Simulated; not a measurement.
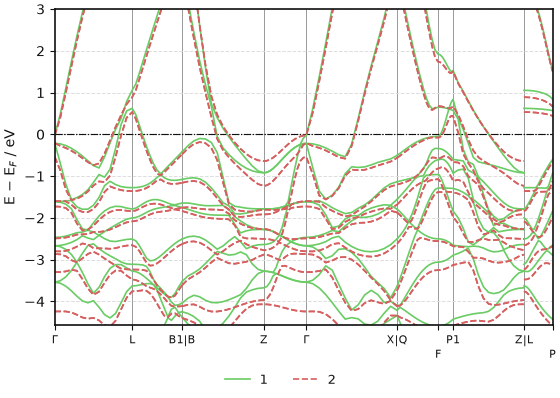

Band structures of PtCu, space group R-3m (No. 166), 2 atoms in the primitive cell (a = 2.725 Å, c = 12.733 Å (hexagonal axes)), by two methods on the same cell. Each is counted from its own Fermi level.

Question: Which curve is which? The methods: PBEsol+SOC, PBEsol.

Answer: 1 is PBEsol; 2 is PBEsol+SOC. PBEsol gives a metal and PBEsol+SOC gives a metal. Spin-orbit coupling splits levels that are degenerate without it.

Settings. PBEsol: JTH PAW, no spin polarisation, no spin-orbit coupling, 11×11×11 k mesh, 1350 eV cutoff, Fermi-Dirac smearing of 0.05 eV. PBEsol+SOC: built-in PAW, spin-orbit coupling, no magnetisation, 11×11×11 k mesh, 420 eV cutoff, Fermi-Dirac smearing of 0.05 eV.

In reduced coordinates of the cell that was run, L is (0.5, 0, 0), B1 is (0.5, 0.19, −0.19), B is (0.81, 0.5, 0.19), Z is (0.5, 0.5, 0.5), X is (0.345, 0, −0.345), Q is (0.655, 0.345, 0), F is (0.5, 0.5, 0), P1 is (0.655, 0.655, 0.19) and P is (0.81, 0.345, 0.345). The cell is at −4 GPa in PBEsol+SOC and −3 GPa in PBEsol. The PAW data sets were made with another functional. The cell comes from a database of computed structures, and whether it is the stable form of this composition wasn't checked.

Wall time of the runs with 2 atoms in the input: PBEsol band structure, 24 s on 2 threads of Intel Xeon Platinum 8259CL (Skylake/Cascade Lake); PBEsol band structure with spin-orbit coupling, 39 s on 2 threads of Arm Neoverse V2. Each time covers all that its run computed. The hosts were shared, so the times are rough. The program was a development build.
